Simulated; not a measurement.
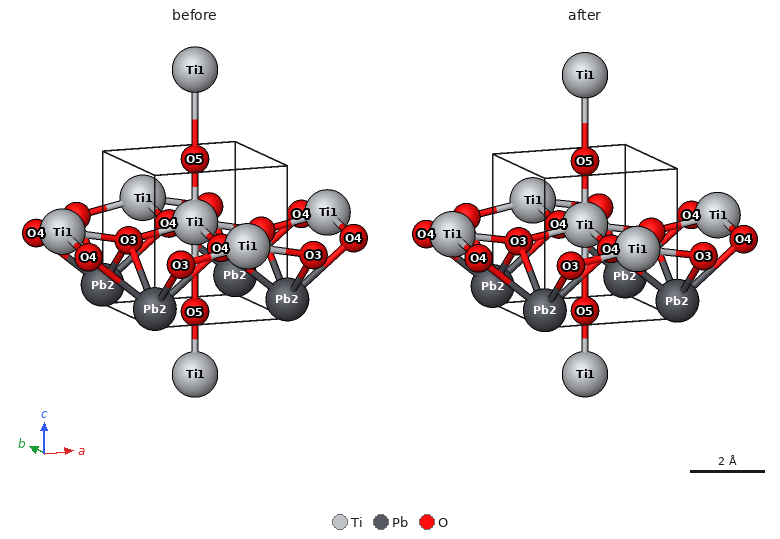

The structure of solid TiPbO$_{3}$ (set up in P4mm) before (left) and after (right) a relaxation, at one scale.

The picture is a ball-and-stick view of the cell of the calculation, seen slightly off an axis.

Case: biaxial strain in the a-b plane of +1.0 %; c and atoms relaxed.

Computed with DFT PBEsol, scalar-relativistic, plane waves, PAW.

Input file:
```yaml
crystal:
  lattice:
    - [3.8975370119, 0.0, 0.0]
    - [0.0, 3.8975370119, 0.0]
    - [0.0, 0.0, 4.2422674506]
  atoms:
    - { symbol: Ti, position: [0.5, 0.5, 0.5830608239] }
    - { symbol: Pb, position: [0.0, 0.0, 0.123408145] }
    - { symbol: O, position: [0.0, 0.5, 0.4940329011] }
    - { symbol: O, position: [0.5, 0.0, 0.4940329011] }
    - { symbol: O, position: [0.5, 0.5, 0.9956652388] }
basis:
  ecutwfc: 420
kpoints:
  mp_grid: { grid: [8, 8, 6] }
hamiltonian:
  xc: pbesol
scf:
  occupations: { method: gaussian, width: 0.02 }
output:
  forces: true
  stress: true
  eigenvalues: true
relax:
  adjacent_minimum: "off"
  f_tol: 0.008
  max_steps: 40
  cell: { stress_tol: 0.015, fix: [a, b, gamma] }
```

Run as
```bash
dft run input.yaml --threads 1 --pin off --max-ram 2560MiB --backend cpu --events-out ev --progress --plain --runs-dir out
```

Summarise the run.

Answer. The run was cut off at its time limit before the relaxation converged, so the last structure is only a point on the way. The largest moves relative to the cell, 0.026 Å, are those of Ti1 and O5. O5 goes along +c. Largest moves by element: O 0.026 Å, Ti 0.026 Å, Pb 0.025 Å. The volume changes by −1.9 %, with a = b unchanged at 3.898 Å, c 4.242 → 4.160 Å (−1.9 %). Near-neighbour distances that change, for instance: Ti1–O5 2.492 → 2.392 Å, Ti1–O5 (another image) 1.750 → 1.768 Å, Ti1–O3 1.985 → 1.977 Å, Pb2–O3 2.504 → 2.508 Å. Bond angles that change, for instance: Ti1–O3–Ti1 158.1° → 160.7°, O3–Ti1–O3 158.1° → 160.7°. The space group stays P4mm (No. 99). Over 5 accepted moves (6 points after the start) the energy falls by 2.2 meV per atom. The largest force component goes from 0.27 to 0.0093 eV/Å. The pressure goes from −2.33 to −1.00 GPa. The line search rejected the trial step at point 5 of the run, counted from 0. Cost: 5.6 min on 1 thread of AMD EPYC 7571 (shared host), peak memory 0.48 GiB.
